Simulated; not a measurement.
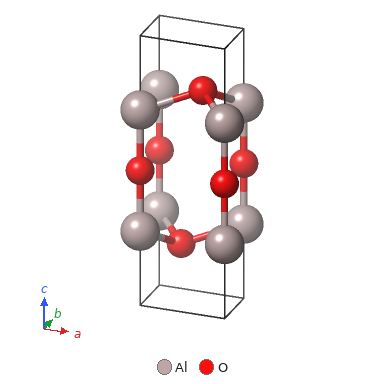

System: Al₂O₃, space group P-3m1 (No. 164). The picture shows the cell.

Starting cell:
```yaml
crystal:
  lattice:
    - [2.99632, 0.00000, 0.00000]
    - [-1.49816, 2.59489, 0.00000]
    - [0.00000, 0.00000, 7.44895]
  atoms:
    - { symbol: Al, position: [0.00000, 0.00000, 0.27529] }
    - { symbol: Al, position: [0.00000, 0.00000, 0.72471] }
    - { symbol: O, position: [0.33333, 0.66667, 0.19534] }
    - { symbol: O, position: [0.66667, 0.33333, 0.80466] }
    - { symbol: O, position: [0.00000, 0.00000, 0.50000] }
```

Calculation: all atoms of one element of a crystal moved along a line, all else fixed, by plane-wave density functional theory with PAW datasets, free energies less that of the undisturbed cell; scalar-relativistic. Level: PBE with D3(BJ), no spin polarisation.

```json
{"setting": "wave cutoff", "value": "420 eV"}
{"setting": "k mesh", "value": "12×12×4"}
{"setting": "occupations", "value": "Gaussian"}
{"setting": "smearing width", "value": "0.05 eV"}
{"setting": "k shift", "value": "(0, 0, 0) (mesh steps)"}
{"setting": "start", "value": "relaxed"}
{"setting": "moved element", "value": "O"}
{"setting": "direction", "value": "(0.7071, -0.7071, 0) (Cartesian unit vector)"}
```

The points at displacement −0.15, −0.05, 0.1 and 0.2 follow from computed ones by symmetry.

What does the calculation give for the energy change and force along the direction (sum over moved atoms) against displacement? The displacement takes the values −0.200, −0.150, −0.100, −0.050, 0.000, 0.025, 0.050, 0.075, 0.100, 0.125, 0.150, 0.175, 0.200 Å.

The energy rises on both sides of the starting structure, which is therefore the lowest of these points. The energy change is 0.5524 eV/cell at displacement −0.200 Å and 0.5524 eV/cell at 0.200 Å; the lowest computed point is at displacement 0.000 Å (0.0000 eV/cell), and no other minimum shows. The force along the direction (sum over moved atoms) falls from 5.8 eV/Å at displacement −0.200 Å to −5.8 eV/Å at 0.200 Å, and changes sign near 0.000 Å. The harmonic force constant k (E = k x²/2 near the start) is 26.1 eV/Å².

| displacement (Å) | energy change (eV/cell) | force along the direction (sum over moved atoms) (eV/Å) |
| --- | --- | --- |
| −0.200 | 0.5524 | 5.8 |
| −0.150 | 0.3033 | 4.2 |
| −0.100 | 0.1325 | 2.7 |
| −0.050 | 0.0328 | 1.3 |
| 0.000 | 0.0000 | 0.0 |
| 0.025 | 0.0082 | −0.7 |
| 0.050 | 0.0328 | −1.3 |
| 0.075 | 0.0741 | −2.0 |
| 0.100 | 0.1325 | −2.7 |
| 0.125 | 0.2086 | −3.4 |
| 0.150 | 0.3033 | −4.2 |
| 0.175 | 0.4175 | −5.0 |
| 0.200 | 0.5524 | −5.8 |

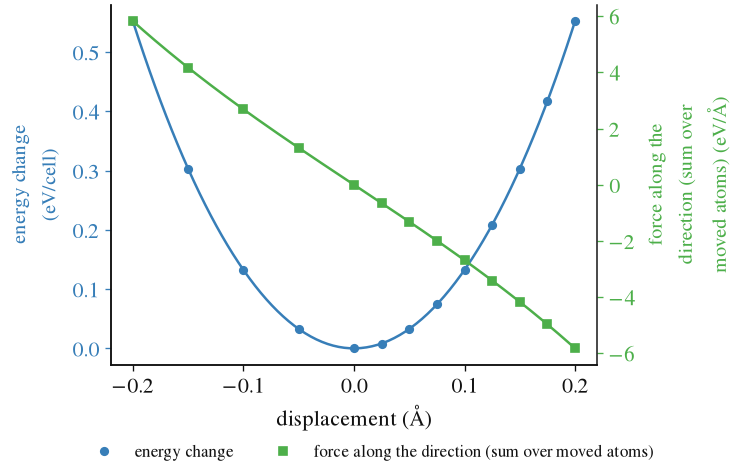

Run times: 9 of the runs behind this (PBE+D3(BJ) single point; inputs of 5 atoms) needed 4.7 to 26 s of wall time each (median 23 s), on one thread of Arm Neoverse V2. Launch command: `dft run input.yaml --threads 1 --pin off --max-ram 2560MiB --backend cpu --events-out ev --progress --plain --runs-dir out`. The hosts were shared, and the program was a development build.
